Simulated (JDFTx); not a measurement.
# Geometry relaxation of MnAs (part 2 of 3)

The same run, continued: MnAs (P6₃/mmc, 4 atoms in the cell); Kohn-Sham DFT of a periodic cell, PBE with D2, PseudoDojo-SR-PBE-0.5-standard, spin-polarised (JDFTx 1.7.0 (patched build)); cutoff 1306.15 eV, 2×2×1 k-mesh, fermi-dirac of 0.05 eV, collinear spins. The structure derives from an entry of the Crystallography Open Database. The settings are looser than a standard set-up, so the numbers are not reference values.

Geometry of the input (Å; fractional positions):
```
3.7100  0.0000  0.0000
-1.8550  3.2130  0.0000
0.0000  0.0000  5.6910
As 0.6667  0.3333  0.7500
As 0.3333  0.6667  0.2500
Mn 0.0000  0.0000  0.5000
Mn 0.0000  0.0000  0.0000
```

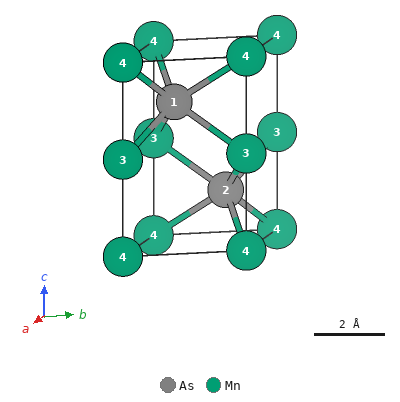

The input geometry (ball-and-stick view of the cell of the calculation, seen slightly off an axis; atoms are numbered from 1 in the order of the input). An atom can appear more than once, as a periodic image.

Log, continued
```
-------- Electronic minimization -----------
Will mix electronic density at each iteration.
	FillingsUpdate:  mu: +0.506761835  nElectrons: 60.000000  magneticMoment: [ Abs: 7.16839  Tot: +6.42969 ]
	FillingsUpdate:  mu: +0.513984790  nElectrons: 60.000000  magneticMoment: [ Abs: 7.25126  Tot: +6.50974 ]
SCF: Cycle:  0   F: -399.785600641569999   dF: -1.615e-04   |Residual|: 4.557e-03   |deigs|: 3.637e-05
	FillingsUpdate:  mu: +0.513420975  nElectrons: 60.000000  magneticMoment: [ Abs: 7.23608  Tot: +6.50864 ]
SCF: Cycle:  1   F: -399.785613957826854   dF: -1.332e-05   |Residual|: 2.177e-03   |deigs|: 6.498e-04
	FillingsUpdate:  mu: +0.513639995  nElectrons: 60.000000  magneticMoment: [ Abs: 7.22942  Tot: +6.50729 ]
SCF: Cycle:  2   F: -399.785618916194721   dF: -4.958e-06   |Residual|: 7.591e-04   |deigs|: 2.823e-04
	FillingsUpdate:  mu: +0.513591859  nElectrons: 60.000000  magneticMoment: [ Abs: 7.22504  Tot: +6.50625 ]
SCF: Cycle:  3   F: -399.785619242305188   dF: -3.261e-07   |Residual|: 1.986e-04   |deigs|: 5.898e-05
	FillingsUpdate:  mu: +0.513590923  nElectrons: 60.000000  magneticMoment: [ Abs: 7.22510  Tot: +6.50593 ]
SCF: Cycle:  4   F: -399.785619271261623   dF: -2.896e-08   |Residual|: 8.731e-05   |deigs|: 2.537e-06
	FillingsUpdate:  mu: +0.513590918  nElectrons: 60.000000  magneticMoment: [ Abs: 7.22514  Tot: +6.50580 ]
SCF: Cycle:  5   F: -399.785619284350844   dF: -1.309e-08   |Residual|: 3.328e-05   |deigs|: 2.814e-06
	FillingsUpdate:  mu: +0.513589919  nElectrons: 60.000000  magneticMoment: [ Abs: 7.22511  Tot: +6.50577 ]
SCF: Cycle:  6   F: -399.785619289566853   dF: -5.216e-09   |Residual|: 1.391e-05   |deigs|: 2.192e-06
	FillingsUpdate:  mu: +0.513589174  nElectrons: 60.000000  magneticMoment: [ Abs: 7.22511  Tot: +6.50578 ]
SCF: Cycle:  7   F: -399.785619291452235   dF: -1.885e-09   |Residual|: 8.767e-06   |deigs|: 1.061e-06
	FillingsUpdate:  mu: +0.513588706  nElectrons: 60.000000  magneticMoment: [ Abs: 7.22507  Tot: +6.50579 ]
SCF: Cycle:  8   F: -399.785619292291813   dF: -8.396e-10   |Residual|: 5.173e-06   |deigs|: 1.074e-06
	FillingsUpdate:  mu: +0.513588101  nElectrons: 60.000000  magneticMoment: [ Abs: 7.22505  Tot: +6.50579 ]
SCF: Cycle:  9   F: -399.785619292594333   dF: -3.025e-10   |Residual|: 1.541e-06   |deigs|: 7.605e-07
SCF: Converged (|Delta E|<1.000000e-09 for 2 iters).

Setting wave functions to eigenvectors of Hamiltonian
# Lattice vectors:
R =
[      6.98596     -3.49298            0  ]
[            0      6.05002            0  ]
[            0            0      10.6322  ]
unit cell volume = 449.373

# Strain tensor in Cartesian coordinates:
[  -0.00355527            0            0  ]
[            0  -0.00355527            0  ]
[            0            0    -0.011363  ]

# Stress tensor in Cartesian coordinates [Eh/a0^3]:
[  0.000103676            0            0  ]
[            0  0.000103676            0  ]
[            0            0  0.000407548  ]

# Ionic positions in cartesian coordinates:
ion As   3.492979168275352   2.016672463064775   7.974171180237320 1
ion As  -0.000000000024911   4.033344926129550   2.658057060079106 1
ion Mn  -0.000000000024911   0.000000000000000   5.316114120158213 1
ion Mn  -0.000000000024911   0.000000000000000   0.000000000000000 1

# Forces in Cartesian coordinates:
force As  -0.000000000000000  -0.000000000000000   0.000000000000000 1
force As  -0.000000000000000   0.000000000000000   0.000000000000000 1
force Mn   0.000000000000000   0.000000000000000  -0.000000000000000 1
force Mn  -0.000000000000000  -0.000000000000000  -0.000000000000000 1

# Energy components:
   Eewald =     -262.6586211789377217
       EH =      115.0745425414730079
     Eloc =     -328.3446457217796137
      Enl =     -119.3800312139102289
     EvdW =       -0.0528423400395495
      Exc =      -84.2548977080684551
 Exc_core =       30.2852852697230190
       KE =      249.5459870133541926
-------------------------------------
     Etot =     -399.7852233381853466
       TS =        0.0003959544089787
-------------------------------------
        F =     -399.7856192925943333

LatticeMinimize: Iter:   1  F: -399.785619292594333  |grad|_K:  2.525e-02  alpha:  3.000e+00  linmin: -9.975e-01

#--- Lowdin population analysis ---
# oxidation-state As -0.548 -0.548
# magnetic-moments As -0.178 -0.178
# oxidation-state Mn +0.689 +0.689
# magnetic-moments Mn +3.453 +3.453

-------- Electronic minimization -----------
Will mix electronic density at each iteration.
	FillingsUpdate:  mu: +0.513588101  nElectrons: 60.000000  magneticMoment: [ Abs: 6.79601  Tot: +6.11945 ]
	FillingsUpdate:  mu: +0.554596007  nElectrons: 60.000000  magneticMoment: [ Abs: 7.19357  Tot: +6.50579 ]
SCF: Cycle:  0   F: -399.789269049141296   dF: -3.591e-03   |Residual|: 4.776e-02   |deigs|: 1.045e-03
	FillingsUpdate:  mu: +0.550211217  nElectrons: 60.000000  magneticMoment: [ Abs: 7.03895  Tot: +6.43705 ]
SCF: Cycle:  1   F: -399.789975790653102   dF: -7.067e-04   |Residual|: 1.936e-02   |deigs|: 4.829e-03
	FillingsUpdate:  mu: +0.552674157  nElectrons: 60.000000  magneticMoment: [ Abs: 6.95878  Tot: +6.38797 ]
SCF: Cycle:  2   F: -399.790179571901945   dF: -2.038e-04   |Residual|: 1.694e-02   |deigs|: 2.306e-03
	FillingsUpdate:  mu: +0.551711025  nElectrons: 60.000000  magneticMoment: [ Abs: 6.82817  Tot: +6.28024 ]
SCF: Cycle:  3   F: -399.790229785663826   dF: -5.021e-05   |Residual|: 4.360e-03   |deigs|: 1.069e-03
	FillingsUpdate:  mu: +0.551460596  nElectrons: 60.000000  magneticMoment: [ Abs: 6.85007  Tot: +6.27425 ]
SCF: Cycle:  4   F: -399.790234094063521   dF: -4.308e-06   |Residual|: 2.630e-03   |deigs|: 3.083e-04
	FillingsUpdate:  mu: +0.551592207  nElectrons: 60.000000  magneticMoment: [ Abs: 6.86638  Tot: +6.27984 ]
SCF: Cycle:  5   F: -399.790236420074052   dF: -2.326e-06   |Residual|: 9.974e-04   |deigs|: 1.815e-04
	FillingsUpdate:  mu: +0.551672397  nElectrons: 60.000000  magneticMoment: [ Abs: 6.86792  Tot: +6.28048 ]
SCF: Cycle:  6   F: -399.790236898062062   dF: -4.780e-07   |Residual|: 2.755e-04   |deigs|: 1.299e-04
	FillingsUpdate:  mu: +0.551674615  nElectrons: 60.000000  magneticMoment: [ Abs: 6.86757  Tot: +6.27928 ]
SCF: Cycle:  7   F: -399.790236917114271   dF: -1.905e-08   |Residual|: 1.703e-04   |deigs|: 8.664e-05
	FillingsUpdate:  mu: +0.551662140  nElectrons: 60.000000  magneticMoment: [ Abs: 6.86718  Tot: +6.27875 ]
SCF: Cycle:  8   F: -399.790236942409990   dF: -2.530e-08   |Residual|: 3.774e-05   |deigs|: 6.694e-05
	FillingsUpdate:  mu: +0.551660509  nElectrons: 60.000000  magneticMoment: [ Abs: 6.86747  Tot: +6.27898 ]
SCF: Cycle:  9   F: -399.790236947592803   dF: -5.183e-09   |Residual|: 2.502e-05   |deigs|: 6.142e-05
	FillingsUpdate:  mu: +0.551661225  nElectrons: 60.000000  magneticMoment: [ Abs: 6.86764  Tot: +6.27917 ]
SCF: Cycle: 10   F: -399.790236949267296   dF: -1.674e-09   |Residual|: 6.324e-06   |deigs|: 5.759e-05
	FillingsUpdate:  mu: +0.551661528  nElectrons: 60.000000  magneticMoment: [ Abs: 6.86761  Tot: +6.27915 ]
SCF: Cycle: 11   F: -399.790236949822599   dF: -5.553e-10   |Residual|: 4.496e-06   |deigs|: 5.642e-05
	FillingsUpdate:  mu: +0.551662010  nElectrons: 60.000000  magneticMoment: [ Abs: 6.86761  Tot: +6.27914 ]
SCF: Cycle: 12   F: -399.790236950089309   dF: -2.667e-10   |Residual|: 3.388e-06   |deigs|: 5.635e-05
SCF: Converged (|Delta E|<1.000000e-09 for 2 iters).

Setting wave functions to eigenvectors of Hamiltonian
# Lattice vectors:
R =
[      6.91577     -3.45788            0  ]
[            0      5.98923            0  ]
[            0            0      10.2049  ]
unit cell volume = 422.688

# Strain tensor in Cartesian coordinates:
[    -0.013567            0            0  ]
[            0    -0.013567            0  ]
[            0            0   -0.0510989  ]

# Stress tensor in Cartesian coordinates [Eh/a0^3]:
[ -7.67459e-05            0            0  ]
[            0 -7.67459e-05            0  ]
[            0            0  0.000130541  ]

# Ionic positions in cartesian coordinates:
ion As   3.457883554886896   1.996410001228249   7.653669023587764 1
ion As  -0.000000000024661   3.992820002456497   2.551223007862588 1
ion Mn  -0.000000000024661   0.000000000000000   5.102446015725175 1
ion Mn  -0.000000000024661   0.000000000000000   0.000000000000000 1

# Forces in Cartesian coordinates:
force As   0.000000000000000   0.000000000000000   0.000000000000000 1
force As   0.000000000000000   0.000000000000000   0.000000000000000 1
force Mn   0.000000000000000  -0.000000000000000   0.000000000000000 1
force Mn   0.000000000000000   0.000000000000000  -0.000000000000000 1

# Energy components:
   Eewald =     -267.8509918376329324
       EH =      112.1289450279318203
     Eloc =     -320.2870639887980246
      Enl =     -119.2958325496900187
     EvdW =       -0.0550903901966527
      Exc =      -84.3150134886797957
 Exc_core =       30.2852845615519684
       KE =      249.6003629496533165
-------------------------------------
     Etot =     -399.7893997158602133
       TS =        0.0008372342290752
-------------------------------------
        F =     -399.7902369500893087

LatticeMinimize: Iter:   2  F: -399.790236950089309  |grad|_K:  9.311e-03  alpha:  1.000e+00  linmin: -5.119e-01

#--- Lowdin population analysis ---
# oxidation-state As -0.517 -0.517
# magnetic-moments As -0.145 -0.145
# oxidation-state Mn +0.657 +0.657
# magnetic-moments Mn +3.304 +3.304

-------- Electronic minimization -----------
Will mix electronic density at each iteration.
	FillingsUpdate:  mu: +0.551662010  nElectrons: 60.000000  magneticMoment: [ Abs: 6.88353  Tot: +6.29369 ]
	FillingsUpdate:  mu: +0.550030688  nElectrons: 60.000000  magneticMoment: [ Abs: 6.86847  Tot: +6.27914 ]
SCF: Cycle:  0   F: -399.791115222516225   dF: -7.677e-04   |Residual|: 2.455e-02   |deigs|: 1.225e-03
	FillingsUpdate:  mu: +0.550903200  nElectrons: 60.000000  magneticMoment: [ Abs: 6.79548  Tot: +6.22756 ]
SCF: Cycle:  1   F: -399.791145114321978   dF: -2.989e-05   |Residual|: 1.945e-02   |deigs|: 1.427e-03
	FillingsUpdate:  mu: +0.549496345  nElectrons: 60.000000  magneticMoment: [ Abs: 6.71230  Tot: +6.16320 ]
SCF: Cycle:  2   F: -399.791139503654449   dF: +5.611e-06   |Residual|: 8.618e-03   |deigs|: 1.378e-03
	FillingsUpdate:  mu: +0.550373540  nElectrons: 60.000000  magneticMoment: [ Abs: 6.67229  Tot: +6.12092 ]
SCF: Cycle:  3   F: -399.791198063003321   dF: -5.856e-05   |Residual|: 3.935e-03   |deigs|: 1.104e-03
	FillingsUpdate:  mu: +0.550127296  nElectrons: 60.000000  magneticMoment: [ Abs: 6.67059  Tot: +6.10590 ]
SCF: Cycle:  4   F: -399.791208473613153   dF: -1.041e-05   |Residual|: 9.778e-04   |deigs|: 2.746e-04
	FillingsUpdate:  mu: +0.550133235  nElectrons: 60.000000  magneticMoment: [ Abs: 6.67794  Tot: +6.10374 ]
SCF: Cycle:  5   F: -399.791208728424124   dF: -2.548e-07   |Residual|: 4.168e-04   |deigs|: 7.048e-05
	FillingsUpdate:  mu: +0.550118251  nElectrons: 60.000000  magneticMoment: [ Abs: 6.67723  Tot: +6.10171 ]
SCF: Cycle:  6   F: -399.791208815034736   dF: -8.661e-08   |Residual|: 1.068e-04   |deigs|: 4.502e-05
	FillingsUpdate:  mu: +0.550123516  nElectrons: 60.000000  magneticMoment: [ Abs: 6.67716  Tot: +6.10169 ]
SCF: Cycle:  7   F: -399.791208847196003   dF: -3.216e-08   |Residual|: 5.688e-05   |deigs|: 4.058e-05
	FillingsUpdate:  mu: +0.550128981  nElectrons: 60.000000  magneticMoment: [ Abs: 6.67718  Tot: +6.10184 ]
SCF: Cycle:  8   F: -399.791208860806819   dF: -1.361e-08   |Residual|: 1.987e-05   |deigs|: 2.979e-05
	FillingsUpdate:  mu: +0.550130440  nElectrons: 60.000000  magneticMoment: [ Abs: 6.67718  Tot: +6.10185 ]
SCF: Cycle:  9   F: -399.791208865705755   dF: -4.899e-09   |Residual|: 1.402e-05   |deigs|: 2.480e-05
	FillingsUpdate:  mu: +0.550131302  nElectrons: 60.000000  magneticMoment: [ Abs: 6.67726  Tot: +6.10189 ]
SCF: Cycle: 10   F: -399.791208867636669   dF: -1.931e-09   |Residual|: 9.218e-06   |deigs|: 1.884e-05
	FillingsUpdate:  mu: +0.550132424  nElectrons: 60.000000  magneticMoment: [ Abs: 6.67733  Tot: +6.10191 ]
SCF: Cycle: 11   F: -399.791208868437195   dF: -8.005e-10   |Residual|: 3.376e-06   |deigs|: 1.677e-05
	FillingsUpdate:  mu: +0.550132326  nElectrons: 60.000000  magneticMoment: [ Abs: 6.67732  Tot: +6.10190 ]
SCF: Cycle: 12   F: -399.791208868746821   dF: -3.096e-10   |Residual|: 4.090e-06   |deigs|: 1.361e-05
SCF: Converged (|Delta E|<1.000000e-09 for 2 iters).

Setting wave functions to eigenvectors of Hamiltonian
# Lattice vectors:
R =
[      6.96863     -3.48431            0  ]
[            0      6.03501            0  ]
[            0            0       10.074  ]
unit cell volume = 423.667

# Strain tensor in Cartesian coordinates:
[  -0.00602712            0            0  ]
[            0  -0.00602712            0  ]
[            0            0   -0.0632745  ]

# Stress tensor in Cartesian coordinates [Eh/a0^3]:
[ -3.33378e-06            0            0  ]
[            0 -3.33378e-06            0  ]
[            0            0  0.000126169  ]

# Ionic positions in cartesian coordinates:
ion As   3.484314239443445   2.011669764071343   7.555462774998497 1
ion As  -0.000000000024850   4.023339528142686   2.518487591666165 1
ion Mn  -0.000000000024849   0.000000000000000   5.036975183332331 1
ion Mn  -0.000000000024849   0.000000000000000   0.000000000000000 1

# Forces in Cartesian coordinates:
force As  -0.000000000000000  -0.000000000000000   0.000000000000000 1
force As  -0.000000000000000   0.000000000000000   0.000000000000000 1
force Mn  -0.000000000000000  -0.000000000000000   0.000000000000000 1
force Mn   0.000000000000000   0.000000000000000   0.000000000000000 1

# Energy components:
   Eewald =     -267.4971392684597049
       EH =      112.3419810180324845
     Eloc =     -320.8228748353529340
      Enl =     -119.2721545633162350
     EvdW =       -0.0544580379690258
      Exc =      -84.2950079731576380
 Exc_core =       30.2852841885840967
       KE =      249.5241325094447973
-------------------------------------
     Etot =     -399.7902369621941716
       TS =        0.0009719065526522
-------------------------------------
        F =     -399.7912088687468213

LatticeMinimize: Iter:   3  F: -399.791208868746821  |grad|_K:  6.941e-03  alpha:  1.000e+00  linmin: -7.883e-01

#--- Lowdin population analysis ---
# oxidation-state As -0.510 -0.510
# magnetic-moments As -0.144 -0.144
# oxidation-state Mn +0.651 +0.651
# magnetic-moments Mn +3.213 +3.213

-------- Electronic minimization -----------
Will mix electronic density at each iteration.
	FillingsUpdate:  mu: +0.550132326  nElectrons: 60.000000  magneticMoment: [ Abs: 6.59246  Tot: +6.02435 ]
	FillingsUpdate:  mu: +0.558567080  nElectrons: 60.000000  magneticMoment: [ Abs: 6.67170  Tot: +6.10190 ]
SCF: Cycle:  0   F: -399.791628380195732   dF: -5.468e-04   |Residual|: 1.785e-02   |deigs|: 1.854e-04
	FillingsUpdate:  mu: +0.557599045  nElectrons: 60.000000  magneticMoment: [ Abs: 6.61613  Tot: +6.07534 ]
SCF: Cycle:  1   F: -399.791650969379248   dF: -2.259e-05   |Residual|: 7.160e-03   |deigs|: 1.040e-03
	FillingsUpdate:  mu: +0.558228338  nElectrons: 60.000000  magneticMoment: [ Abs: 6.58620  Tot: +6.05290 ]
[... 7 further cycles ...]
SCF: Cycle:  9   F: -399.791684571204200   dF: -9.157e-10   |Residual|: 2.454e-06   |deigs|: 1.629e-06
	FillingsUpdate:  mu: +0.557951842  nElectrons: 60.000000  magneticMoment: [ Abs: 6.57858  Tot: +6.03803 ]
SCF: Cycle: 10   F: -399.791684571690325   dF: -4.861e-10   |Residual|: 3.485e-06   |deigs|: 2.929e-07
SCF: Converged (|Delta E|<1.000000e-09 for 2 iters).

Setting wave functions to eigenvectors of Hamiltonian
# Lattice vectors:
R =
[      6.97232     -3.48616            0  ]
[            0      6.03821            0  ]
[            0            0      9.93537  ]
unit cell volume = 418.283

# Strain tensor in Cartesian coordinates:
[  -0.00550007            0            0  ]
[            0  -0.00550007            0  ]
[            0            0   -0.0761602  ]

# Stress tensor in Cartesian coordinates [Eh/a0^3]:
[ -2.24443e-05            0            0  ]
[            0 -2.24443e-05            0  ]
[            0            0   2.2315e-05  ]

# Ionic positions in cartesian coordinates:
ion As   3.486161782798290   2.012736443724568   7.451528400009923 1
ion As  -0.000000000024863   4.025472887449135   2.483842800003307 1
ion Mn  -0.000000000024863   0.000000000000000   4.967685600006615 1
ion Mn  -0.000000000024863   0.000000000000000  -0.000000000000000 1

# Forces in Cartesian coordinates:
force As   0.000000000000000  -0.000000000000000   0.000000000000000 1
force As   0.000000000000000   0.000000000000000  -0.000000000000000 1
force Mn  -0.000000000000000  -0.000000000000000  -0.000000000000000 1
force Mn   0.000000000000000   0.000000000000000  -0.000000000000000 1

# Energy components:
   Eewald =     -268.5360513979161965
       EH =      111.7801797620629713
     Eloc =     -319.2369362366781047
      Enl =     -119.2466441020074228
     EvdW =       -0.0548186501111703
      Exc =      -84.3069306665269380
 Exc_core =       30.2852844834198507
       KE =      249.5250910191037974
-------------------------------------
     Etot =     -399.7908257886531374
       TS =        0.0008587830371700
-------------------------------------
        F =     -399.7916845716903254

LatticeMinimize: Iter:   4  F: -399.791684571690325  |grad|_K:  2.106e-03  alpha:  1.000e+00  linmin: -6.188e-01

#--- Lowdin population analysis ---
# oxidation-state As -0.502 -0.502
# magnetic-moments As -0.136 -0.136
# oxidation-state Mn +0.643 +0.643
# magnetic-moments Mn +3.172 +3.172
```

The command was `jdftx -c 1 -i MnAs.in -o MnAs.out`.
